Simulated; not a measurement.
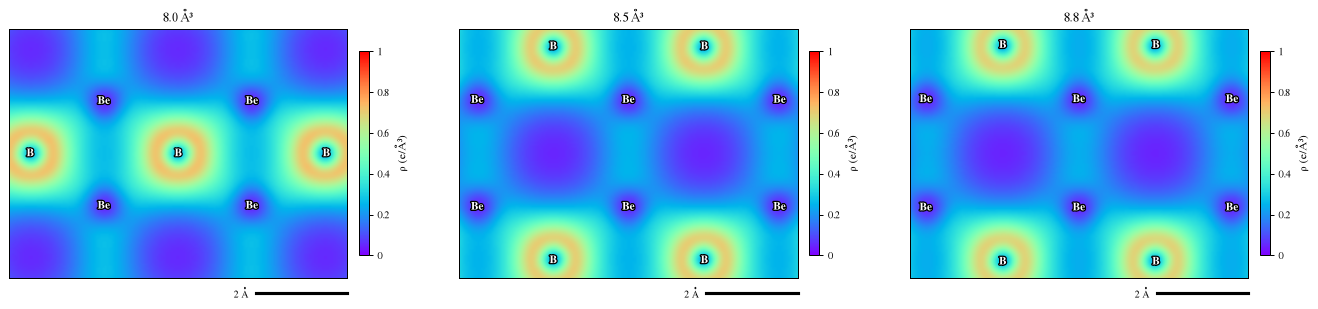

Be2B. The valence pseudo-density of cells scaled evenly to different volumes (given per atom above each panel), on the (101̄) plane of each (indices in the axes of the cell below), at one length scale and on one colour scale.

Theory: Kohn-Sham DFT of a periodic cell, PBE, built-in PAW.

The density is the valence pseudo-density of a PAW calculation; it isn't the true density close to the nuclei.

The largest cell:

```xyz
3
Lattice="0.0000 2.3657 2.3657 2.3657 0.0000 2.3657 2.3657 2.3657 0.0000" Properties=species:S:1:pos:R:3 pbc="T T T"
B     0.0000    0.0000    0.0000
Be    3.5486    3.5486    3.5486
Be    1.1829    1.1829    1.1829
```

| volume (Å³/atom) | Be–B contact in the plane (Å) | ρ at its midpoint (e/Å³) | pressure (GPa) | 
| --- | --- | --- | --- |
| 7.98 | 1.981 | 0.453 | −0.6 | 
| 8.49 | 2.022 | 0.426 | −8.6 | 
| 8.66 | 2.036 | ? | ? | 
| 8.83 | 2.049 | 0.410 | −12.8 | 

**What values belong in the row with question marks?**

Over the known rows ln ρ falls by 1.47 per Å of Be–B distance (a least-squares line), which gives 0.418 e/Å³ at 2.036 Å; the calculation gives 0.418 e/Å³. For the pressure, a straight line in volume between the neighbouring rows gives −10.7 GPa; the calculation gives −10.8.

Time and hardware: 4 timed runs behind this (PBE single point; inputs of 3 atoms) took 0.43 to 0.45 s of wall time each, on 2 threads of AMD EPYC 9R45 (Zen 5). Launch command: `dft run input.yaml --threads 2 --pin off --max-ram 5120MiB --backend cpu --events-out ev --progress --plain --runs-dir out`. The hosts were shared, so the times are rough. The program was a development build.
